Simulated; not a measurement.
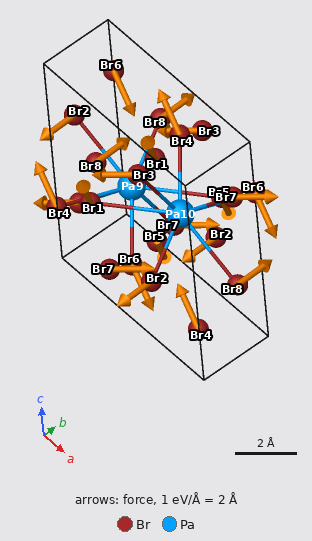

Starting geometry of solid PaBr4 (set up in I4_1/amd) with the computed forces as orange arrows. The picture is a ball-and-stick view of the cell of the calculation, seen slightly off an axis.

The start is a measured structure.

Level of theory: DFT, PAW plane waves, r2SCAN.

Input
```yaml
crystal:
  lattice:
    - [-4.389158, 4.389158, 3.957902]
    - [4.389158, -4.389158, 3.957902]
    - [4.389158, 4.389158, -3.957902]
  atoms:
    - { symbol: Br, position: [0.361, 0.804, 0.557] }
    - { symbol: Br, position: [0.804, 0.747, 0.443] }
    - { symbol: Br, position: [0.747, 0.804, 0.943] }
    - { symbol: Br, position: [0.804, 0.361, 0.057] }
    - { symbol: Br, position: [0.639, 0.196, 0.443] }
    - { symbol: Br, position: [0.196, 0.639, 0.943] }
    - { symbol: Br, position: [0.253, 0.196, 0.057] }
    - { symbol: Br, position: [0.196, 0.253, 0.557] }
    - { symbol: Pa, position: [0.125, 0.875, 0.25] }
    - { symbol: Pa, position: [0.875, 0.125, 0.75] }
  symmetry: { tolerance: 0.0003 }
kpoints:
  mp_grid: { grid: [6, 6, 6], shift: [0, 0, 0] }
magnetization:
  spin_polarized: false
scf:
  occupations: { method: fermi_dirac }
  lower_state_search: "off"
hamiltonian:
  pseudopotentials: { kind: paw }
  xc: r2scan
basis:
  ecutwfc: 500
  fft_grid_basis: typed
relax:
  max_steps: 40
  cell: { p_target: 0.0 }
output:
  forces: true
  stress: true
  eigenvalues: true
  bader: true
  populations: true
  elf: true
  write_potential: true
  volumetric_format: npy
  dos:
    e_range: [-12, 8]
    de: 0.05
    projected: { site_lists: { Br: [Br], Pa: [Pa] } }
  write_density: true
checkpoint:
  read: saved_state
```

Launched with:
```bash
dft run input.yaml --threads 2 --pin off --max-ram 2560MiB --backend cpu --events-out ev --progress --plain --runs-dir out
```

What follows when this structure is relaxed?

It isn't relaxed: the largest force vector, on Br atoms, is 0.85 eV/Å. The atoms end up moving mostly along the starting forces (cosine between the two patterns 0.94). After 5 accepted moves (6 points after the start) the energy has fallen by 29.6 meV per atom. Largest force component: 0.66 eV/Å at the start, 0.0014 eV/Å at the end. The pressure goes from 3.73 to −0.03 GPa. At 1 point the geometry stayed and the basis and grid were re-selected for the new cell (energy shift of 0.2 meV per atom at most each time). The largest moves relative to the cell, 0.046 Å, are those of 8 atoms (Br1, Br2, Br3, Br4 and others). Br1 goes along [2 −1 3]. Pa stays in place. The drawn cell changes as follows: a = b = c 7.362 → 7.469 Å (+1.5 %), α 106.8° → 107.1°, β 106.8° → 107.1°, γ 115.0° → 114.3°; the volume changes by +4.6 %. Some distances before and after: Br1–Pa9 2.753 → 2.831 Å, Br1–Pa10 3.054 → 3.103 Å. The space group stays I4_1/amd (No. 141). Cost: 7.3 min on 2 threads of Intel(R) Xeon(R) Platinum 8259CL CPU @ 2.50GHz (Skylake/Cascade Lake), on a shared host, peak memory 1.8 GiB.
